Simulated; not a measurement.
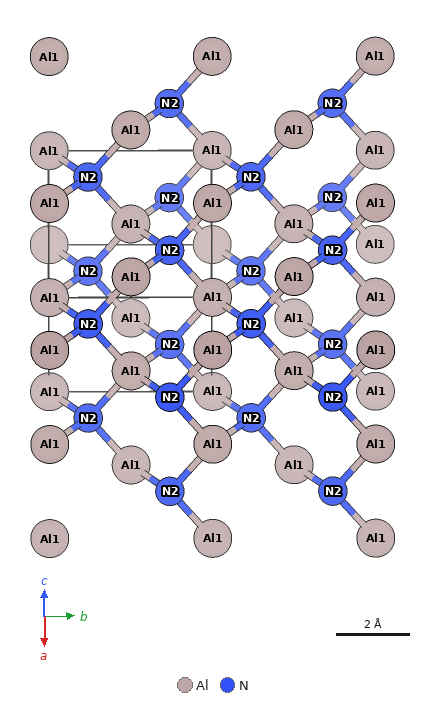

**Figure 1.** The structure as given in the input (ball-and-stick view of the cell 2 times as large as that of the calculation, set on its symmetry axes, repeated 2 × 2 × 2, seen at an oblique angle; atoms are numbered from 1 in the order of the input). Near neighbours in the crystal (not all of them lie inside the picture): Al has 4 N at 1.86 to 1.93 Å; N has 4 Al at 1.86 to 1.93 Å.

Single-point calculation of AlN

- system: AlN (2 atoms in the cell)
- method: DFT PBEsol, scalar-relativistic, plane waves, PAW, PAW set soft_1, no spin polarisation

The structure derives from a Materials Project entry. Figures and captions count atoms from 1; the log counts them from 0 in places.

What the program printed:
```
Warning: [file] the record states the generating functional pbe (its physics header spells it `PBE`), which answers neither for hamiltonian.xc's functional nor for the pbesol family's — results may be inconsistent (PPs are generated against a specific XC)
Warning: [file] the record states the generating functional pbe (its physics header spells it `PBE`), which answers neither for hamiltonian.xc's functional nor for the pbesol family's — results may be inconsistent (PPs are generated against a specific XC)
Engine: dft, x86_64-unknown-linux-gnu
Pseudopotentials: kind: paw
Pseudopotential: Al, paw, valence charge 3, recommended cutoff 420 eV (normal), [file]
Pseudopotential: N, paw, valence charge 5, recommended cutoff 420 eV (normal), [file]
Functional definition: PBEsol
  exchange = pbesol_x
  correlation = pbesol_c
Crystal: 2 atoms, lattice volume = 20.933 Å³
Basis set: ecut = 520 eV, 567 PW (Γ), exchange–correlation on 48×48×48 points (8 copies of the dense FFT grid, shifted against one another)
Bands: 8, of which v1, the nominal top of the filled ones, is band 4 counted from 1 (3 counted from 0)
Symmetry: 2 space group operations
Space group: C2 (ITA 5), of the structure as read, at distance tolerance 2.8e-5 Å
k-points: 282 of 1000 (time reversal used)
Non-local potential: Al, projectors of the file, l = 0: 2, l = 1: 2, l = 2: 1
Non-local potential: N, projectors of the file, l = 0: 2, l = 1: 2, l = 2: 1
PAW form: soft (Blöchl's): semilocal exchange-correlation on the pseudo side does not see the compensation charge
PAW frozen core: Al, regenerated for the run's functional, and the local potential with it (the file was generated under x = pbe(κ = 0.804, μ = 0.2195149727645171), c = pbe(β = 0.06672455060314922))
PAW frozen core: N, regenerated for the run's functional, and the local potential with it (the file was generated under x = pbe(κ = 0.804, μ = 0.2195149727645171), c = pbe(β = 0.06672455060314922))
PAW one-centre angular grid: Al, 110 points (default); XC on 64 Gauss nodes
PAW one-centre angular grid: N, 110 points (default); XC on 64 Gauss nodes
Initial density: superposition of atomic densities (chi_scale 0.1, normalization cell, long waves kept (reshape's long-wave potential 0.00 eV rms))
Initial wavefunctions: pseudopotential atomic-orbital guess
Functional: x = pbesol(κ = 0.804, μ = 0.12345679012345678), c = pbesol(β = 0.046)
SCF iter   1: F=—  HF=-907.220714 eV  |F-HF|=—  |Δ(HF+E_count)|=         —  Δρ=1.30e-1  dr2=4.38e0  ethr=3.10e-3  ⟨swp⟩=4.3  Hψ=16319  notcnv=0
preconditioner: auto → none  [insulator: Δε(μ)=5.025 eV  Ē_g=16.369 eV  σ=0.050 eV  W_gap=1.00  n_scr=0 (ndim 8)  ℏωp=23.0 eV  f_vac=0.000  D(μ)=0.00/eV (n_scr^D=0)  ε∞_Penn≈3.0]
SCF iter   2: F=—  HF=-906.086388 eV  |F-HF|=—  |Δ(HF+E_count)|=    1.13e0  Δρ=7.45e-2  dr2=6.97e-1  ethr=3.10e-3  ⟨swp⟩=3.0  Hψ=7494  notcnv=0
SCF iter   3: F=—  HF=-905.885135 eV  |F-HF|=—  |Δ(HF+E_count)|=   2.01e-1  Δρ=2.24e-2  dr2=5.30e-2  ethr=3.10e-3  ⟨swp⟩=2.3  Hψ=5277  notcnv=0
SCF iter   4: F=—  HF=-905.871003 eV  |F-HF|=—  |Δ(HF+E_count)|=   1.41e-2  Δρ=1.07e-3  dr2=1.19e-4  ethr=6.63e-4  ⟨swp⟩=2.0  Hψ=3856  notcnv=0
SCF iter   5: F=—  HF=-905.870962 eV  |F-HF|=—  |Δ(HF+E_count)|=   4.16e-5  Δρ=3.04e-4  dr2=5.08e-6  ethr=1.48e-6  ⟨swp⟩=2.3  Hψ=3298  notcnv=0
SCF iter   6: F=—  HF=-905.870953 eV  |F-HF|=—  |Δ(HF+E_count)|=   8.71e-6  Δρ=3.01e-5  dr2=1.07e-7  ethr=6.34e-8  ⟨swp⟩=2.9  Hψ=3368  notcnv=0
SCF iter   7: F=-905.870953 eV  HF=-905.870953 eV  |F-HF|=5.74e-10  |Δ(HF+E_count)|=   1.56e-8  Δρ=4.86e-6  dr2=2.18e-9  ethr=1.25e-9  ⟨swp⟩=6.9  Hψ=10646  notcnv=0
SCF 1 converged in 7 iterations: F = -905.870953 eV  dr2 = 2.18e-9
  greatest PAW one-centre occupation: 0.787 electrons in one spin orbital (limit 2), on the N atom at site 1 (counted from 0), in its partial waves of l = 0
```

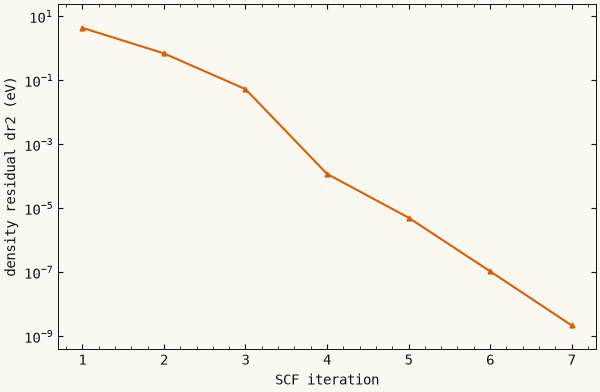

**Figure 2.** Convergence of the self-consistent field: density residual dr2 against the SCF iteration. The residual falls at every step.

```
SCF converged after 7 iterations
Free energy (F): -905.870953 eV
Harris-Foulkes:  -905.870953 eV  (|F-HF|=5.74e-10)
Internal energy: -905.870953 eV  (E = F + TS)
E sigma→0 (E₀):  -905.870953 eV
Fermi energy:    8.464355 eV
--- Per-component energies (eV) ---
  E_band       = 14.271274
  E_kinetic    = 155.758599
  E_local      = -208.259291  (includes V_loc(G=0)·N_el)
  E_nonlocal   = 44.966376
  E_hartree    = 76.161929
  E_xc         = -97.908146
  E_vxc        = -106.389207  (∫ρ·V_xc dr)
  E_paw        = -580.382017  (= ΣΔE_a)
  E_vpaw       = -24.129280  (= ΣTr[D̂ρ^β])
  E_aug_tail   = -0.000027  (compensation charges beyond the density's cutoff)
  E_ewald      = -296.255614
  E_core_change = 0.047238  (= ΣΔE_core)
  E_smearing   = -0.000000  (= −TS)
  E_closure    = 0.000000  (closes the sum)
  Σ components = -905.870953   (vs F -905.870953, Δ=0.00e0)
--- Forces (eV/Å), atoms counted from 1 ---
  atom   1  Al    -0.86313583     0.00000000     0.00000000
  atom   2  N      0.86313127     0.00000000     0.00000000
  max |Σ_I F_I| component: 4.55e-6 eV/Å
--- Stress (GPa, compression-positive) ---
       -2.418209       0.000000       0.000000
        0.000000       5.293655      -3.985093
        0.000000      -3.985082      -1.762401
  P = ⅓ Tr σ = 0.3710 GPa (3.710 kbar)
--- Band table (eV; the first three rows and the last of 282) ---
  k-point 0: bands = ["-8.0928", "6.6743", "6.7538", "7.0753", "10.8805", "19.2084", "19.2952", "19.2990"]
  k-point 1: bands = ["-7.9450", "5.9206", "6.6594", "7.0128", "11.5318", "18.7959", "19.3815", "19.4466"]
  k-point 2: bands = ["-7.5240", "4.3359", "6.4810", "6.9177", "12.6361", "17.8817", "18.9619", "19.7330"]
  k-point 281: bands = ["-5.4836", "1.6703", "5.2585", "5.2601", "10.1537", "15.6203", "20.1449", "21.5528"]
```

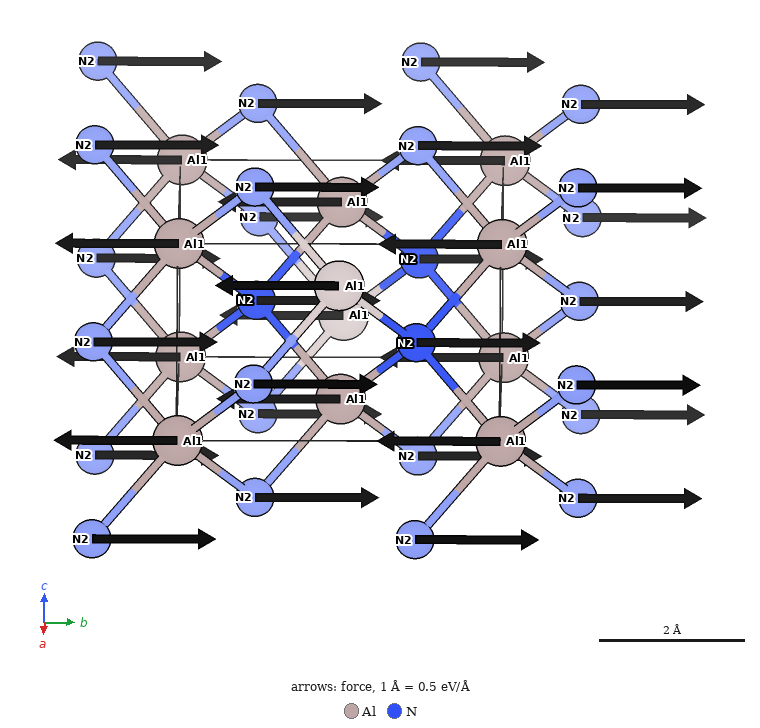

**Figure 3.** Forces on the atoms as black arrows (ball-and-stick view of the cell 2 times as large as that of the calculation, set on its symmetry axes, seen at an oblique angle; neighbours outside the cell are drawn fainter; atoms are numbered from 1 in the order of the input). The largest act on Al1 (0.86 eV/Å); N2 (0.86 eV/Å). The geometry is not a stationary point of this energy.

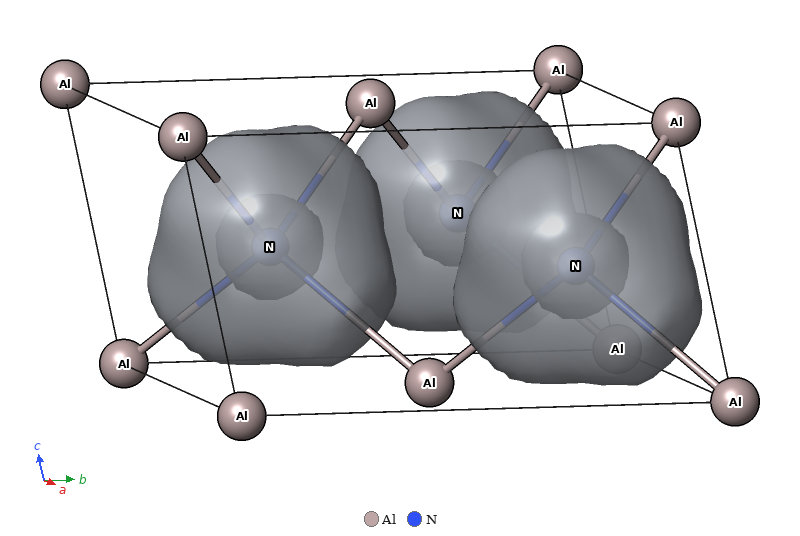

**Figure 4.** Isosurface of the ELF at 0.7 (grey), seen slightly off an axis. Only the valence region is drawn (cores and ρ < 0.01 e/Å³ removed). Sticks mark near contacts. The outline is the cell set on symmetry axes. Profiles from the grid: Al–N (1.86 Å): the ELF peaks at about 0.90 between the atoms (a shared but strongly polarised pair). Al–N (1.93 Å): the ELF is about 0.85 at the midpoint. The plotted fields are those of the smooth pseudo-waves, so they aren't physical inside the PAW spheres.

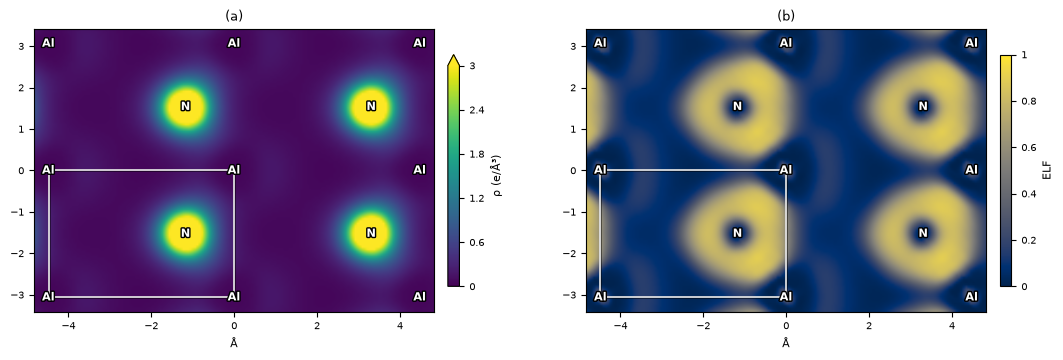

**Figure 5.** (a) valence electron density; (b) ELF on the (100) plane of the conventional cell. Away from the nuclei the density in this plane falls to 0.05 e/Å³ at its lowest.

This output came from the following input.

The input:
```yaml
crystal:
  lattice:
    - [0.0, 2.0864464112, 2.2397618115]
    - [2.2397618115, 0.0, 2.2397618115]
    - [2.2397618115, 2.0864464112, 0.0]
  atoms:
    - { symbol: Al, position: [-0.0045066557, 0.0045066557, 0.0045066557] }
    - { symbol: "N", position: [0.758681124, 0.741318876, 0.741318876] }
basis:
  ecutwfc: 520.0
kpoints:
  mp_grid: { grid: [10, 10, 10] }
hamiltonian:
  xc: pbesol
  pseudopotentials: { kind: paw, paw: { folder: soft_1 } }
scf:
  occupations: { method: gaussian, width: 0.05 }
output:
  forces: true
  stress: true
  eigenvalues: true
  write_density: true
  write_potential: true
  elf: true
  volumetric_format: npy
```

Launch command:
```bash
dft run input.yaml --threads 1 --pin off --max-ram 2048MiB --backend cpu --events-out ev --progress --plain --runs-dir out
```

Results in brief:

- outcome: converged
- space group (tolerance 0.01 Å): C2 (5)
- electrons treated: 8
- free energy: −905.8710 eV
- Fermi energy: 8.464 eV
- gap on the k-point mesh: 2.78 eV
- pressure: 0.37 GPa
- largest force (length of the vector): 0.863 eV/Å
- hardware: 1 thread of Intel Xeon (Granite Rapids), 32 GiB of memory available, shared host
- wall time: 4 s
- peak memory: 0.43 GiB

Notes:

Warnings of the run: the PAW datasets were made with another functional.
